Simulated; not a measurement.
**Geometry relaxation of BAsH6 (part 1 of 2)**

The run: geometry relaxation of BAsH6 (8 atoms in the cell). Method and program: DFT PBE, scalar-relativistic, plane waves, PAW, no spin polarisation.

The structure derives from an entry of the Crystallography Open Database. It belongs to a series of runs on one base structure; here: cluster of 2 atoms cut as a sphere about bond, cut bonds capped with H. Figures and captions count atoms from 1; the log counts them from 0 in places.

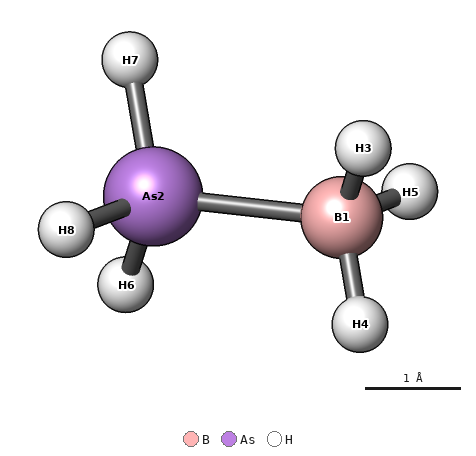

The structure as given in the input (ball-and-stick view of the molecule without its box, seen at a tilt; atoms are numbered from 1 in the order of the input). Bond lengths as drawn: As–B 2.08 Å, As–H 1.52 Å and B–H 1.19 Å.

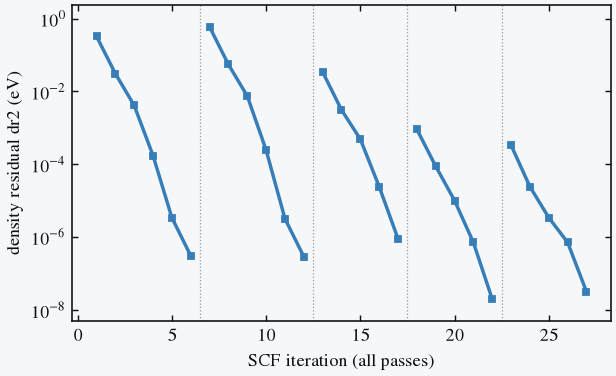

Convergence of the self-consistent field: density residual dr2 against the SCF iteration. The dotted lines part the SCF passes of the relaxation: geometry steps, rejected trials and re-solves on a re-selected basis. The 5 passes take 5 to 6 iterations each, 27 in all.

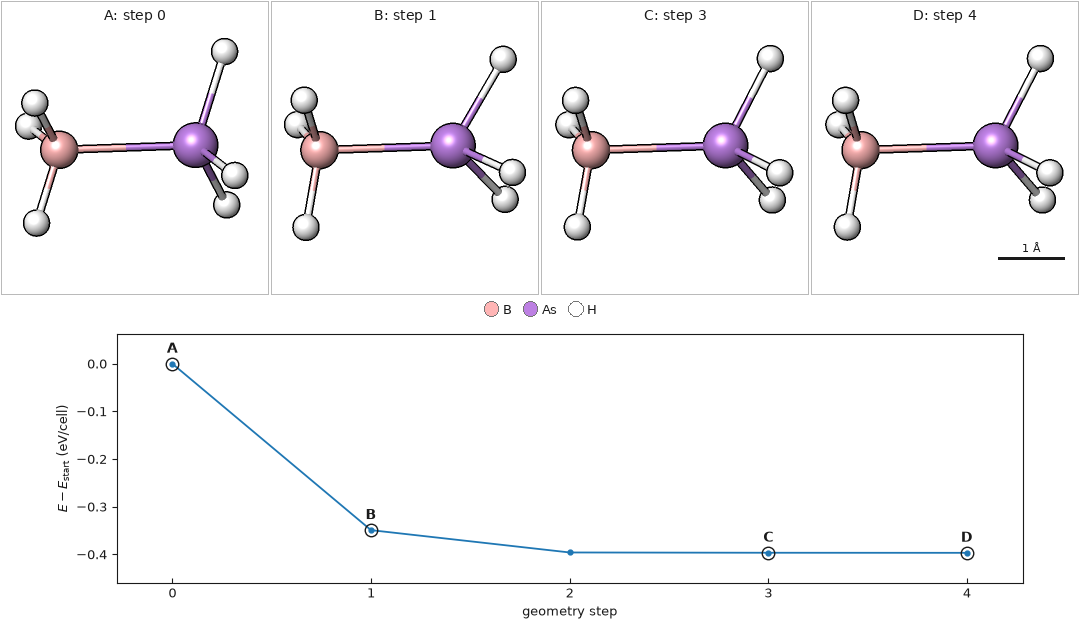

Frames of the relaxation (ball-and-stick view of the molecule without its box, seen at a tilt) above the curves, on which the letters mark them (the first geometry is step 0 here and step 1 in the log).

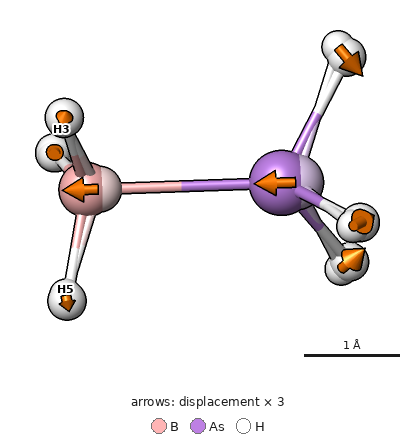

Start (faint) and end (solid) with the displacements as orange arrows, magnified 3 times (ball-and-stick view of the molecule without its box, seen at a tilt). The two geometries are laid on each other by the best rigid fit. As2 moves most after the best rigid fit: 0.15 Å. Largest moves by element: As 0.15 Å, H 0.14 Å, B 0.13 Å. Among the contacts that change: B1–H3 1.190 → 1.211 Å, B1–As2 2.082 → 2.063 Å. Among the angles that change: H6–As2–H7 109.5° → 98.0°, B1–As2–H6 109.5° → 119.3°, As2–B1–H3 109.5° → 102.1°. Over 4 geometry steps the energy falls by 38.3 kJ/mol. The largest force component goes from 1.2 to 0.012 eV/Å. (Atoms are counted from 1 in the order of the input.)

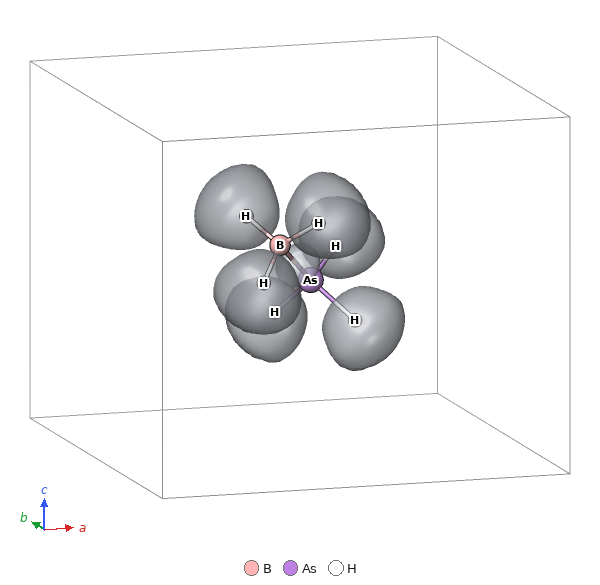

Isosurface of the electron localisation function at 0.75 (grey), seen slightly off an axis. Only the valence region is drawn (cores and ρ < 0.01 e/Å³ removed). Sticks mark near contacts. Counts are for one cell; the picture repeats the cell along the surface. As–H (1.52 Å): the ELF climbs to about 1 towards the hydrogen; a covalent bond by its length. The plotted fields are those of the smooth pseudo-waves, so they aren't physical inside the PAW spheres.

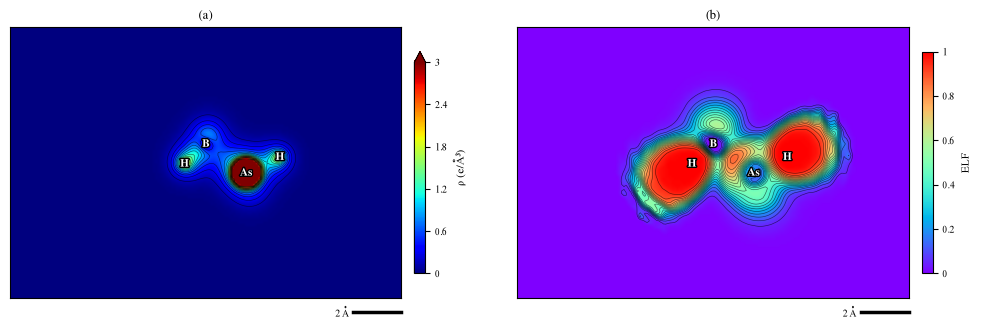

(a) valence charge density (pseudo); (b) electron localisation function on the (11̄0) plane of the calculation cell, a cut from vacuum to vacuum. The plane passes through B, As and H nuclei. The density dies away to nearly zero in the vacuum.

These pictures come from the run below.

**Input file**
```yaml
crystal:
  lattice:
    - [10.8, 0.0, 0.0]
    - [0.0, 11.1, 0.0]
    - [0.0, 0.0, 11.4]
  atoms:
    - { symbol: B, position: [0.4355217049, 0.4372643616, 0.5610847006] }
    - { symbol: As, position: [0.5468370368, 0.545571171, 0.4556280704] }
    - { symbol: H, position: [0.4991371513, 0.3753682516, 0.6213519655] }
    - { symbol: H, position: [0.3719062586, 0.4991604715, 0.6213519655] }
    - { symbol: H, position: [0.3719062586, 0.3753682516, 0.5008174357] }
    - { symbol: H, position: [0.4655803323, 0.6246317484, 0.3786480345] }
    - { symbol: H, position: [0.6280937414, 0.4665105936, 0.3786480345] }
    - { symbol: H, position: [0.6280937414, 0.6246317484, 0.5326081062] }
basis:
  ecutwfc: 420
kpoints:
  mp_grid: { grid: [1, 1, 1] }
hamiltonian:
  xc: pbe
scf:
  occupations: { method: gaussian, width: 0.05 }
output:
  forces: true
  eigenvalues: true
  populations: true
  write_density: true
  write_potential: true
  elf: true
  volumetric_format: npy
relax:
  adjacent_minimum: "off"
  f_tol: 0.03
  max_steps: 40
```

Run as:
```bash
dft run input.yaml --threads 4 --pin off --max-ram 11264MiB --backend cpu --events-out ev --progress --plain --runs-dir out
```

**The program's output**
```
Engine: dft, aarch64-unknown-linux-gnu
Pseudopotentials: kind: paw
Pseudopotential: B, paw, valence charge 3, recommended cutoff 420 eV (normal), B.paw
Pseudopotential: As, paw, valence charge 15, recommended cutoff 420 eV (normal), As.paw
Pseudopotential: H, paw, valence charge 1, recommended cutoff 420 eV (normal), H.paw
Functional definition: PBE
  parameter kappa = 0.804
  parameter beta = 0.06672455060314922
  exchange = pbe_x(kappa = kappa, mu = beta*pi^2/3)
  correlation = pbe_c(beta = beta)
Crystal: 8 atoms, lattice volume = 1366.632 Å³
Basis set: ecut = 420 eV, 26707 PW (Γ), exchange–correlation on 150×150×160 points (8 copies of the dense FFT grid, shifted against one another)
Bands: 20, of which v1, the nominal top of the filled ones, is band 12 counted from 1 (11 counted from 0)
Symmetry: 1 space group operations
Space group: P1 (ITA 1), of the structure as read, at distance tolerance 1.1e-4 Å
k-points: 1
Non-local potential: B, projectors of the file, l = 0: 2, l = 1: 2, l = 2: 1
Non-local potential: As, projectors of the file, l = 0: 2, l = 1: 2, l = 2: 3, l = 3: 1
Non-local potential: H, projectors of the file, l = 0: 2, l = 1: 1
PAW form: soft (Blöchl's): semilocal exchange-correlation on the pseudo side does not see the compensation charge
PAW one-centre angular grid: B, 110 points (default); XC on 64 Gauss nodes
PAW one-centre angular grid: As, 590 points (default); XC on 64 Gauss nodes
PAW one-centre angular grid: H, 110 points (default); XC on 64 Gauss nodes
Initial density: superposition of atomic densities (neutral atoms: chi_scale 0, normalization atom), corrected by the library's trained network
Initial wavefunctions: pseudopotential atomic-orbital guess
Functional: x = pbe(κ = 0.804, μ = 0.2195149727645171), c = pbe(β = 0.06672455060314922)
SCF iter   1: F=—  HF=-5106.555344 eV  |F-HF|=—  |Δ(HF+E_count)|=         —  Δρ=2.17e-3  dr2=3.25e-1  ethr=1.77e-3  ⟨swp⟩=12.0  Hψ=168  notcnv=0
preconditioner: auto → Resta (q_TF=auto, 1.391 Å⁻¹)  ε∞=1.1  [insulator: Δε(μ)=5.755 eV  Ē_g=9.022 eV  σ=0.050 eV  W_gap=1.00  n_scr=72 (ndim 8)  ℏωp=3.5 eV  f_vac=0.849  D(μ)=0.00/eV (n_scr^D=0)  ε∞_Penn≈1.1  vacuum switching on, ρ_ref=5.9e-3 e/Å³]
SCF iter   2: F=—  HF=-5106.446377 eV  |F-HF|=—  |Δ(HF+E_count)|=   1.09e-1  Δρ=1.22e-3  dr2=3.08e-2  ethr=1.36e-3  ⟨swp⟩=3.0  Hψ=45  notcnv=0  defer=1
SCF iter   3: F=—  HF=-5106.447990 eV  |F-HF|=—  |Δ(HF+E_count)|=   1.61e-3  Δρ=4.36e-4  dr2=4.11e-3  ethr=1.28e-4  ⟨swp⟩=3.0  Hψ=42  notcnv=0  defer=1
SCF iter   4: F=—  HF=-5106.450855 eV  |F-HF|=—  |Δ(HF+E_count)|=   2.86e-3  Δρ=1.09e-4  dr2=1.73e-4  ethr=1.71e-5  ⟨swp⟩=3.0  Hψ=30  notcnv=0  defer=1
SCF iter   5: F=—  HF=-5106.451180 eV  |F-HF|=—  |Δ(HF+E_count)|=   3.25e-4  Δρ=1.93e-5  dr2=3.40e-6  ethr=7.23e-7  ⟨swp⟩=2.0  Hψ=32  notcnv=0  defer=1
SCF iter   6: F=-5106.451185 eV  HF=-5106.451185 eV  |F-HF|=1.86e-8  |Δ(HF+E_count)|=   4.68e-6  Δρ=5.69e-6  dr2=3.08e-7  ethr=1.42e-8  ⟨swp⟩=23.0  Hψ=210  notcnv=0
SCF 1 converged in 6 iterations: F = -5106.451185 eV  dr2 = 3.08e-7
  greatest PAW one-centre occupation: 0.999 electrons in one spin orbital (limit 2), on the As atom at site 1 (counted from 0), in its partial waves of l = 2
relax step   1: F+E_penalty+E_count = -5106.45118515 eV  Δ(F+E_penalty+E_count) = +0.000e0 eV  max|allowed force component| = 1.235e0 eV/Å  Δτ_max = 0.0000 Å  (6 SCF iters, dr2 threshold 2.25e-5 eV, accepted)
Initial density: handed on by an earlier stage of this run
Initial wavefunctions: those handed on with the density
iter 1 solved again at ethr=2.46e-3 eV; its pass at ethr=3.10e-3 eV (dr2=5.91e-1 eV) is discarded
SCF iter   1: F=—  HF=-5106.957759 eV  |F-HF|=—  |Δ(HF+E_count)|=         —  Δρ=5.04e-3  dr2=5.91e-1  ethr=2.46e-3  ⟨swp⟩=1.0  Hψ=133  notcnv=0
preconditioner: auto → Resta (q_TF=auto, 1.391 Å⁻¹)  ε∞=1.1  [insulator: Δε(μ)=5.484 eV  Ē_g=9.936 eV  σ=0.050 eV  W_gap=1.00  n_scr=72 (ndim 8)  ℏωp=3.8 eV  f_vac=0.877  D(μ)=0.00/eV (n_scr^D=0)  ε∞_Penn≈1.1  vacuum switching on, ρ_ref=7.2e-3 e/Å³]
SCF iter   2: F=—  HF=-5106.800987 eV  |F-HF|=—  |Δ(HF+E_count)|=   1.57e-1  Δρ=2.29e-3  dr2=5.47e-2  ethr=2.46e-3  ⟨swp⟩=5.0  Hψ=35  notcnv=0
SCF iter   3: F=—  HF=-5106.796675 eV  |F-HF|=—  |Δ(HF+E_count)|=   4.31e-3  Δρ=1.11e-3  dr2=7.48e-3  ethr=2.28e-4  ⟨swp⟩=3.0  Hψ=39  notcnv=0  defer=4
SCF iter   4: F=—  HF=-5106.800116 eV  |F-HF|=—  |Δ(HF+E_count)|=   3.44e-3  Δρ=1.82e-4  dr2=2.45e-4  ethr=3.12e-5  ⟨swp⟩=3.0  Hψ=26  notcnv=0  defer=4
SCF iter   5: F=—  HF=-5106.800224 eV  |F-HF|=—  |Δ(HF+E_count)|=   1.08e-4  Δρ=1.88e-5  dr2=3.20e-6  ethr=1.02e-6  ⟨swp⟩=3.0  Hψ=33  notcnv=0  defer=4
SCF iter   6: F=-5106.800225 eV  HF=-5106.800224 eV  |F-HF|=1.20e-7  |Δ(HF+E_count)|=   7.06e-7  Δρ=6.42e-6  dr2=2.91e-7  ethr=1.33e-8  ⟨swp⟩=22.0  Hψ=228  notcnv=0
SCF 2 converged in 6 iterations: F = -5106.800225 eV  dr2 = 2.91e-7
relax step   2: F+E_penalty+E_count = -5106.80022456 eV  Δ(F+E_penalty+E_count) = -3.490e-1 eV  max|allowed force component| = 8.282e-1 eV/Å  Δτ_max = 0.1928 Å  (6 SCF iters, dr2 threshold 9.53e-5 eV, accepted)
```

Cost: the PBE relaxation behind this (8 atoms in its input) needed 7.5 s of wall time on 4 threads of Arm Neoverse V1, with a peak memory of 0.78 GiB. The host was shared, so the time is rough. The program was a development build.
